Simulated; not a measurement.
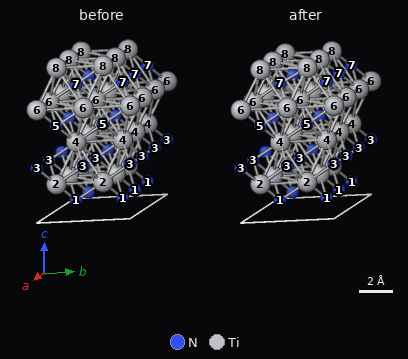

The structure of a slab of composition TiN (cut from the Fm-3m phase) before (left) and after (right) a constrained relaxation, at one scale.

A ball-and-stick model of the 3 × 2 repeat of the cell, outlined in the plane, without the vacuum, seen slightly off an axis.

Case: clean slab, lower half held. The slab is the (1 1 1) face of TiN. 4 atoms are held fixed.

Method: DFT PBEsol, scalar-relativistic, plane waves, PAW. Set-up: plane-wave cutoff 420 eV; k-point mesh 12 × 12 × 1; occupations gaussian; smearing width 0.1 eV; no spin polarisation; dipole correction; atoms relaxed in a fixed cell; force threshold 0.03 eV/Å; at most 70 steps.

Q: Describe what moved and what it gained.

A: Ti8 moves most: 0.12 Å along the normal (−c). Largest moves by element: Ti 0.12 Å, N 0.04 Å. The lattice vectors keep their values. Near-neighbour distances that change, for instance: Ti6–Ti8 2.973 → 2.870 Å, N7–Ti8 2.102 → 2.017 Å, Ti6–N7 2.102 → 2.118 Å, N5–Ti6 2.102 → 2.112 Å. Among the angles between lasting bonds that change: Ti8–N7–Ti8 90.0° → 95.0°, Ti6–N7–Ti8 180.0° → 175.8°, Ti6–N7–Ti8 90.0° → 87.9°. After 5 geometry steps the energy has fallen by 0.112 eV per cell of the calculation. Largest force component left free by the constraints: 1.4 eV/Å at the start, 0.0011 eV/Å at the end. Cost: 52 s on 2 threads of Intel(R) Xeon(R) Platinum 8488C (Sapphire Rapids), on a shared host, peak memory 0.55 GiB.
